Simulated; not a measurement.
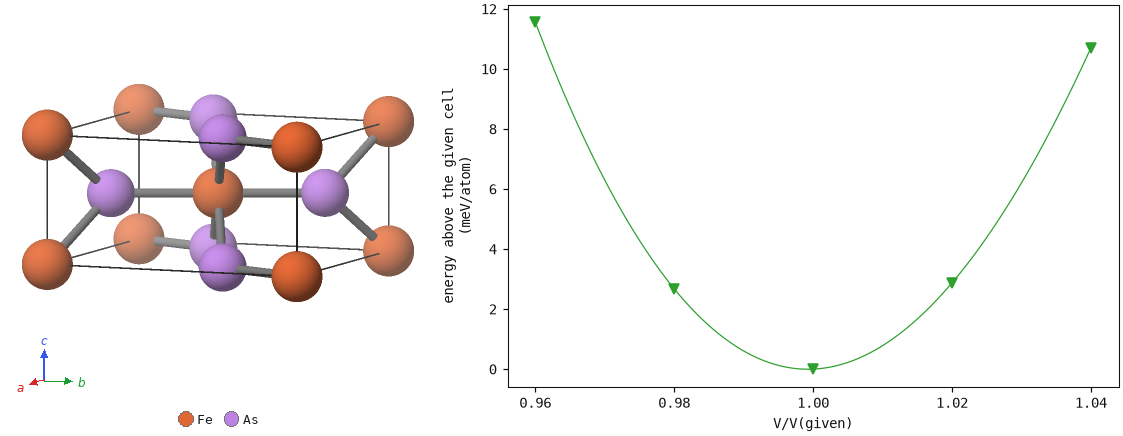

Plotted: energy above the given cell against V/V(given) for FeAs₂, space group Pnnm (No. 58). The conventional cell is drawn beside the plot.

Cell as given: a = 5.251 Å, b = 5.967 Å, c = 2.874 Å, α = 90.00°, β = 90.00°, γ = 90.00°; 6 atoms.

Method: plane-wave density functional theory, PAW datasets, Gaussian smearing 0.05 eV: equation of state, the given cell scaled in volume with shape and atoms relaxed at each volume (as far as symmetry leaves them free); third-order Birch-Murnaghan fit. Level: r2SCAN, collinear spin. The state reached is without moments.

```csv
setting,value
PAW set,soft_2
wave cutoff,500 eV
k mesh,6×6×10
```

V(given) is 15.01 Å³/atom.

The numbers behind the figure:

| V/V(given) | energy above the given cell (meV/atom) |
| --- | --- |
| 0.96 | 11.56 |
| 0.98 | 2.68 |
| 1.00 | 0.00 |
| 1.02 | 2.87 |
| 1.04 | 10.71 |

Keep in mind: not tested for a lower state; in some of the runs the starting moments died away.

Wall time of the runs with 6 atoms in the input, where recorded: r2SCAN fixed-volume relaxation (4 runs), 3.4 to 3.8 min each; r2SCAN single point, 3.8 min. They ran on 4 threads of Arm Neoverse V1. This isn't a like-for-like benchmark. The hosts were shared with other jobs. The program was a development build.
